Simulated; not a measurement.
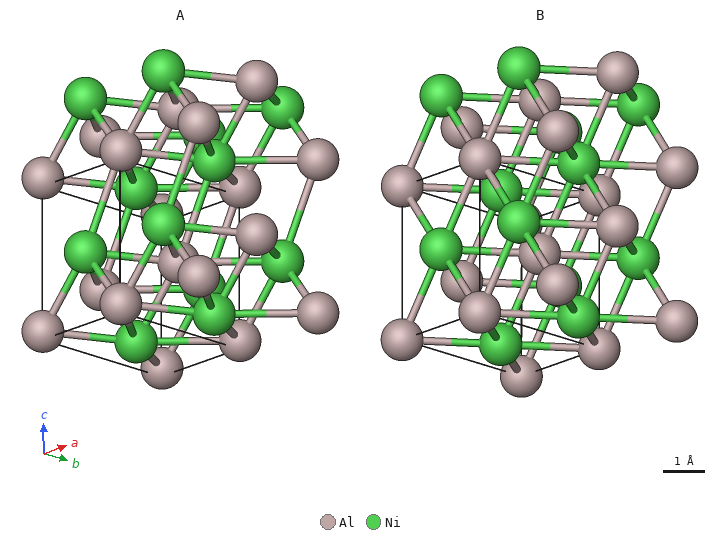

Two geometries of solid AlNi (set up in P-1), drawn at one scale. One is the start of a relaxation, the other its converged end. A ball-and-stick model of the cell of the calculation, repeated 2 × 1 × 2 with one cell outlined, seen from a free direction.

Method: DFT r2SCAN, scalar-relativistic, plane waves, PAW. (plane-wave cutoff 500 eV; k-point mesh 12 × 8 × 8; occupations gaussian; smearing width 0.15 eV; no spin polarisation; cell and atoms relaxed; force threshold 0.01 eV/Å; at most 80 steps)

> Which one is relaxed?

Structure B is the relaxed one. Case: a zone-boundary wave of random shape, sigma 0.1 Å; relaxed back. The energy falls by 325 meV per atom in 4 accepted moves (5 points after the start). Largest force component: 2.5 eV/Å at the start, 0.00015 eV/Å at the end. Pressure: 13.55 GPa at the start and −0.01 GPa at the end. At 1 point the geometry stayed and the basis and grid were re-selected for the new cell (energy shift of less than 0.05 meV per atom at most each time). The largest moves relative to the cell, 0.23 Å, are those of Al atoms. Largest moves by element: Al 0.23 Å, Ni 0.19 Å. The drawn cell changes at constant volume: a 2.860 → 2.851 Å (−0.3 %), b = c 4.052 → 4.058 Å (+0.2 %), α 90.2° → 90.0°. Some distances before and after: Al–Ni 2.838 → 2.480 Å, Al–Ni 2.123 → 2.480 Å, Al–Ni 2.684 → 2.480 Å, Al–Ni 2.315 → 2.480 Å. Within 0.06 Å the space group is P-1 at the start and Pm-3m at the end; at a tighter tolerance it can be lower. The run took 3.3 min on 2 threads of Intel(R) Xeon(R) Processor @ 2.70GHz, with other jobs on the host, peak memory 0.87 GiB.

Limits of the set-up: an element that often carries a moment was run without spin polarisation.
